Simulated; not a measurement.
## Band-structure calculation of HfN

The run: band-structure calculation of HfN (2 atoms in the cell). Method and program: DFT PBEsol, scalar-relativistic, plane waves, PAW, no spin polarisation.

The structure derives from an entry of the Crystallography Open Database. Figures and captions count atoms from 1; the log counts them from 0 in places.

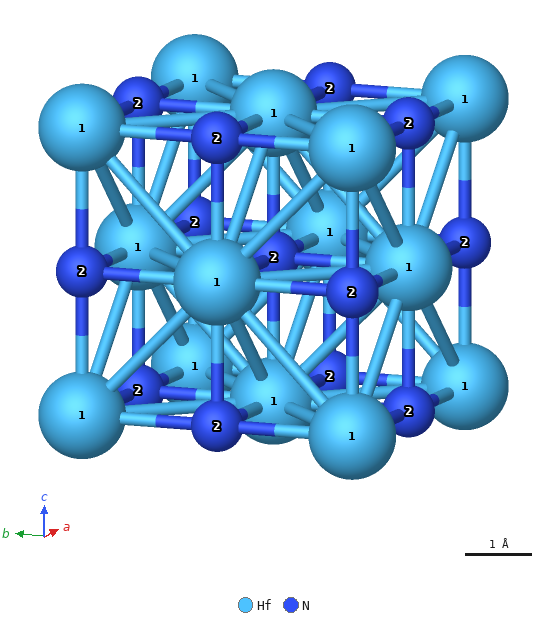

Fig. 1: The structure as given in the input (ball-and-stick view of the cell 4 times as large as that of the calculation, set on its symmetry axes, seen at an oblique angle; atoms are numbered from 1 in the order of the input). Near neighbours in the crystal (not all of them lie inside the picture): Hf has 12 Hf at 3.18 Å and 6 N at 2.25 Å; N has 6 Hf at 2.25 Å.

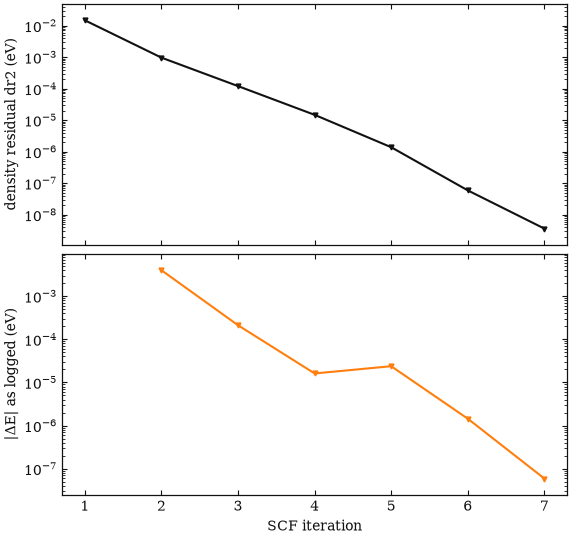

Fig. 2: Convergence of the self-consistent field: density residual dr2 and size of the energy change against the SCF iteration. The residual falls at every step.

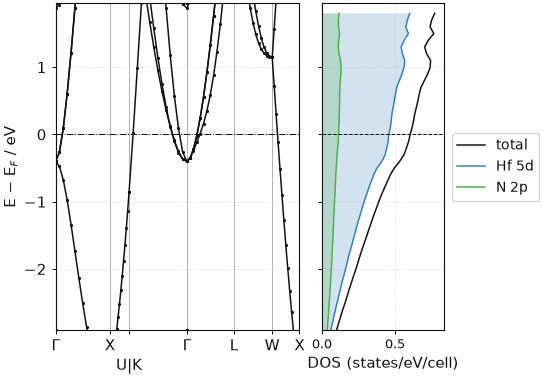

Fig. 3: Band structure along Γ–X–U|K–Γ–L–W–X and density of states (projected on Löwdin-orthogonalised atomic shells), with energies from the Fermi level. Bands cross the Fermi level: a metal at this level of theory.

These pictures come from the run below.

## Input
```yaml
crystal:
  lattice:
    - [0.0, 2.2508709312, 2.2508709312]
    - [2.2508709312, 0.0, 2.2508709312]
    - [2.2508709312, 2.2508709312, 0.0]
  atoms:
    - { symbol: Hf, position: [0.0, 0.0, 0.0] }
    - { symbol: "N", position: [0.5, 0.5, 0.5] }
basis:
  ecutwfc: 420
kpoints:
  mp_grid: { grid: [16, 16, 16] }
  band_path:
    path:
      - [[0.0, 0.0, 0.0], [0.5, 0.0, 0.5], [0.625, 0.25, 0.625]]
      - [[0.375, 0.375, 0.75], [0.0, 0.0, 0.0], [0.5, 0.5, 0.5], [0.5, 0.25, 0.75], [0.5, 0.0, 0.5]]
    npoints: 14
hamiltonian:
  xc: pbesol
scf:
  occupations: { method: gaussian, width: 0.1 }
  n_extra_bands: 6
output:
  forces: true
  stress: true
  eigenvalues: true
  populations: true
  dos: { projected: true, de: 0.02, nscf_kmesh: { grid: [24, 24, 24] } }
  bader: true
```

Run as:
```bash
dft run input.yaml --threads 1 --pin off --max-ram 2560MiB --backend cpu --events-out ev --progress --plain --runs-dir out
```

## What the program printed
```
scf.n_extra_bands = 6 over 16 filled bands (N_el = 31.0): the run solves 22 bands
Engine: dft, x86_64-unknown-linux-gnu
Pseudopotentials: kind: paw
Pseudopotential: Hf, paw, valence charge 26, recommended cutoff 420 eV (normal), Hf.paw
Pseudopotential: N, paw, valence charge 5, recommended cutoff 420 eV (normal), N.paw
Functional definition: PBEsol
  exchange = pbesol_x
  correlation = pbesol_c
Crystal: 2 atoms, lattice volume = 22.808 Å³
Basis set: ecut = 420 eV, 459 PW (Γ), exchange–correlation on 48×48×48 points (8 copies of the dense FFT grid, shifted against one another)
Bands: 22, of which v1, the nominal top of the filled ones, is band 16 counted from 1 (15 counted from 0)
Symmetry: 48 space group operations
Space group: Fm-3m (ITA 225), of the structure as read, at distance tolerance 2.8e-5 Å
k-points: 145 of 4096
Non-local potential: Hf, projectors of the file, l = 0: 3, l = 1: 2, l = 2: 2, l = 3: 3
Non-local potential: N, projectors of the file, l = 0: 2, l = 1: 2, l = 2: 1
PAW form: soft (Blöchl's): semilocal exchange-correlation on the pseudo side does not see the compensation charge
PAW frozen core: Hf, regenerated for the run's functional, and the local potential with it (the file was generated under x = pbe(κ = 0.804, μ = 0.2195149727645171), c = pbe(β = 0.06672455060314922))
PAW frozen core: N, regenerated for the run's functional, and the local potential with it (the file was generated under x = pbe(κ = 0.804, μ = 0.2195149727645171), c = pbe(β = 0.06672455060314922))
PAW one-centre angular grid: Hf, 590 points (default); XC on 64 Gauss nodes
PAW one-centre angular grid: N, 110 points (default); XC on 64 Gauss nodes
Initial density: superposition of atomic densities (neutral atoms: chi_scale 0, normalization atom), corrected by the library's trained network
Initial wavefunctions: pseudopotential atomic-orbital guess
Functional: x = pbesol(κ = 0.804, μ = 0.12345679012345678), c = pbesol(β = 0.046)
SCF iter   1: F=—  HF=-15980.255371 eV  |F-HF|=—  |Δ(HF+E_count)|=         —  Δρ=8.57e-3  dr2=1.47e-2  ethr=1.77e-3  ⟨swp⟩=5.0  Hψ=14315  notcnv=0  defer=1
preconditioner: auto → Kerker (q_TF=auto, 2.871 Å⁻¹)  [metal: Δε(μ)=0.004 eV  Ē_g=20.841 eV  σ=0.100 eV  W_gap=0.02  n_scr=14 (ndim 8)  ℏωp=41.9 eV  f_vac=0.000  D(μ)=0.63/eV (n_scr^D=0)]
SCF iter   2: F=—  HF=-15980.251401 eV  |F-HF|=—  |Δ(HF+E_count)|=   3.97e-3  Δρ=2.40e-3  dr2=9.60e-4  ethr=4.74e-5  ⟨swp⟩=1.3  Hψ=4412  notcnv=0  defer=2
SCF iter   3: F=—  HF=-15980.251190 eV  |F-HF|=—  |Δ(HF+E_count)|=   2.11e-4  Δρ=8.91e-4  dr2=1.20e-4  ethr=3.10e-6  ⟨swp⟩=2.0  Hψ=3431  notcnv=0  defer=2
SCF iter   4: F=—  HF=-15980.251174 eV  |F-HF|=—  |Δ(HF+E_count)|=   1.61e-5  Δρ=3.12e-4  dr2=1.47e-5  ethr=3.86e-7  ⟨swp⟩=2.0  Hψ=5202  notcnv=0  defer=2
SCF iter   5: F=—  HF=-15980.251150 eV  |F-HF|=—  |Δ(HF+E_count)|=   2.37e-5  Δρ=9.29e-5  dr2=1.38e-6  ethr=4.73e-8  ⟨swp⟩=2.2  Hψ=5260  notcnv=0  defer=2
SCF iter   6: F=—  HF=-15980.251151 eV  |F-HF|=—  |Δ(HF+E_count)|=   1.44e-6  Δρ=2.11e-5  dr2=5.89e-8  ethr=3.23e-10  ⟨swp⟩=6.6  Hψ=16636  notcnv=0
SCF iter   7: F=-15980.251151 eV  HF=-15980.251151 eV  |F-HF|=4.36e-9  |Δ(HF+E_count)|=   5.91e-8  Δρ=4.45e-6  dr2=3.61e-9  ethr=1.90e-10  ⟨swp⟩=4.8  Hψ=10682  notcnv=0
SCF 1 converged in 7 iterations: F = -15980.251151 eV  dr2 = 3.61e-9
  greatest PAW one-centre occupation: 0.998 electrons in one spin orbital (limit 2), on the Hf atom at site 0 (counted from 0), in its partial waves of l = 3
NSCF: frozen V_eff on 86 k-points
NSCF: frozen V_eff on 413 k-points
SCF converged after 7 iterations
Free energy (F): -15980.251151 eV
Harris-Foulkes:  -15980.251151 eV  (|F-HF|=4.36e-9)
Internal energy: -15980.248079 eV  (E = F + TS)
E sigma→0 (E₀):  -15980.249615 eV
Entropy (-TS):   -0.003072 eV (-1.536 meV/atom)
Fermi energy:    23.965060 eV
--- Per-component energies (eV) ---
  E_band       = 186.788653
  E_kinetic    = 557.393704
  E_local      = -4694.045593  (includes V_loc(G=0)·N_el)
  E_nonlocal   = -1192.588266
  E_hartree    = 2229.870304
  E_xc         = -359.054704
  E_vxc        = -344.581001  (∫ρ·V_xc dr)
  E_paw        = -6929.695489  (= ΣΔE_a)
  E_vpaw       = 1400.871204  (= ΣTr[D̂ρ^β])
  E_aug_tail   = 0.000093  (compensation charges beyond the density's cutoff)
  E_ewald      = -5593.407319
  E_core_change = 1.279190  (= ΣΔE_core)
  E_smearing   = -0.003072  (= −TS)
  E_closure    = -0.000000  (closes the sum)
  Σ components = -15980.251151   (vs F -15980.251151, Δ=0.00e0)
--- Forces (eV/Å), atoms counted from 1 ---
  atom   1  Hf    -0.00000000     0.00000000    -0.00000000
  atom   2  N      0.00000000    -0.00000000    -0.00000000
  max |Σ_I F_I| component: 1.27e-29 eV/Å
--- Stress (GPa, compression-positive) ---
       -0.037483       0.000000      -0.000000
        0.000000      -0.037483      -0.000000
       -0.000000      -0.000000      -0.037483
  P = ⅓ Tr σ = -0.0375 GPa (-0.375 kbar)
--- Band table (eV; the first three rows and the last of 145) ---
  k-point 0: bands = ["-38.6654", "-7.0672", "-7.0672", "-7.0672", "6.4493", "11.3868", "11.3868", "11.3868", "11.4230", "11.5270", "11.5270", "11.5270", "21.0584", "21.0584", "21.0584", "23.5655", "23.5655", "23.5655", "25.8424", "25.9144", "25.9144", "33.4972"]
  k-point 1: bands = ["-38.6630", "-7.1098", "-7.0707", "-7.0707", "6.5413", "11.3875", "11.3903", "11.3903", "11.4251", "11.5240", "11.5240", "11.5271", "20.6378", "20.8059", "20.8059", "23.6943", "23.7065", "23.7065", "26.1347", "26.2309", "26.2309", "33.8057"]
  k-point 2: bands = ["-38.6559", "-7.2290", "-7.0805", "-7.0805", "6.8045", "11.3909", "11.4003", "11.4003", "11.4312", "11.5157", "11.5157", "11.5274", "19.7051", "20.2263", "20.2263", "23.9113", "24.0725", "24.0725", "26.8769", "27.0480", "27.0480", "34.6574"]
  k-point 144: bands = ["-38.5788", "-7.6520", "-7.6520", "-7.4319", "8.1515", "11.4404", "11.4539", "11.4539", "11.4780", "11.4780", "11.5047", "11.5459", "17.7933", "18.4713", "18.4713", "25.1114", "25.1114", "29.5888", "29.6107", "30.1917", "34.5345", "36.5588"]
--- Löwdin populations: 2 sites ---
  site symbol       q [e]
     0     Hf     25.3069
     1      N      5.6368
  spilling = 0.001818 (of n_electrons = 31.000000)
--- Bader charges: 2 sites ---
  site symbol  charge [e]  shift [e]
     0     Hf      1.9045     0.0027
     1      N     -1.9045     0.0027
  estimated error of the sums over rays = 6.0e-4 e
```

## File bader_charges.tsv
```
# site	symbol	x_ang	y_ang	z_ang	partial_charge_e	electrons	volume_ang3	relative_density_drop	shared_charge_e	partial_wave_shift_e
# quadrature_error_electrons = 6.0e-4
0	Hf	0.0000	0.0000	0.0000	1.90450	70.09550	11.28	-	1.90450	0.00271
1	N	2.2509	2.2509	2.2509	-1.90451	8.90451	11.52	-	-1.90451	0.00271
```

## File populations.tsv
```
# site	symbol	l	j	q
# orbitals = lowdin
# n_electrons = 31.000000
# spilling = 0.001818
0	Hf	0_5S	-	1.949078
0	Hf	0_6S	-	0.440324
0	Hf	1_5P	-	5.980987
0	Hf	2_5D	-	2.943952
0	Hf	3_4F	-	13.992535
1	N	0_2S	-	1.436215
1	N	1_2P	-	4.200545
```

## Summary

| quantity | value |
| --- | --- |
| outcome | converged |
| space group (tolerance 0.01 Å) | Fm-3m (225) |
| electrons treated | 31 |
| free energy | −15980.2512 eV |
| Fermi energy | 23.965 eV |
| gap on the k-point mesh | none (metallic) |
| pressure | −0.04 GPa |
| largest force (length of the vector) | under 0.001 eV/Å |
| hardware | 1 thread of AMD EPYC (Zen 3), 32 GiB of memory available, shared host |
| wall time | 22 s |
| peak memory | 0.44 GiB |

## Notes

Spin–orbit coupling is left out, which matters for Hf. The cell holds an odd number of electrons but the run has no spin polarisation.
